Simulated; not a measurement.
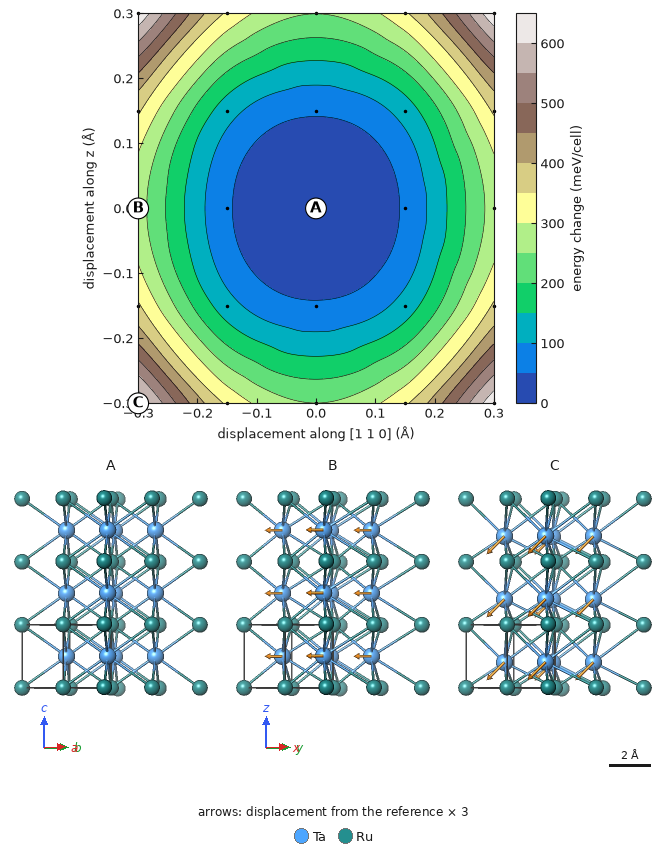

Energy scan for solid TaRu (Pm-3m), in which the Ta atom (one in each cell of 2 atoms) is moved over the plane of the Cartesian directions [1 1 0] and z, all else fixed. The map is interpolated between the computed points (dots). The lettered frames are marked on it. A ball-and-stick model of the cell of the calculation, repeated 2 × 2 × 3 with one cell outlined, seen nearly along the normal of the scanned plane. Orange arrows: displacements from the reference.

Computed with an electronic-structure code, DFT PBEsol, scalar-relativistic, plane waves, PAW. Set-up: plane-wave cutoff 420 eV; k-point mesh 20 × 20 × 20; occupations gaussian; smearing width 0.15 eV; no spin polarisation. Energies (free energies at the smearing named) are counted from the relaxed crystal.

Question: What does the map show?

Answer: In pairs of (displacement along [1 1 0] (Å); displacement along z (Å)): the lowest computed point lies at (0.00, 0.00) (0 meV/cell), the highest at (−0.30, −0.30), (0.30, 0.30), (0.30, −0.30), (−0.30, 0.30) (638 meV/cell).  Over the ranges scanned the energy rises by about as much along both axes. The frames lie at A (0.00, 0.00): 0 meV/cell, B (−0.30, 0.00): 272 meV/cell, C (−0.30, −0.30): 638 meV/cell.

The computed points:

Rows: displacement along [1 1 0] (Å); columns: displacement along z (Å); values in meV/cell.

```csv
,−0.30,−0.15,0.00,0.15,0.30
−0.30,638,357,272,357,638
−0.15,342,123,58,123,342
0.00,251,57,0,57,251
0.15,342,123,58,123,342
0.30,638,357,272,357,638
```

Timing: 9 of the runs behind this (PBEsol single point; inputs of 2 atoms) took 6.8 to 40 s of wall time each (median 32 s), on 1 to 2 threads of AMD EPYC 7R43 (Zen 3) or Intel Xeon Platinum 8488C (Sapphire Rapids). Launch command of the longest: `dft run input.yaml --threads 2 --pin off --max-ram 5120MiB --backend cpu --events-out ev --progress --plain --runs-dir out`. The hosts were shared, so the times are rough. The program was a development build.
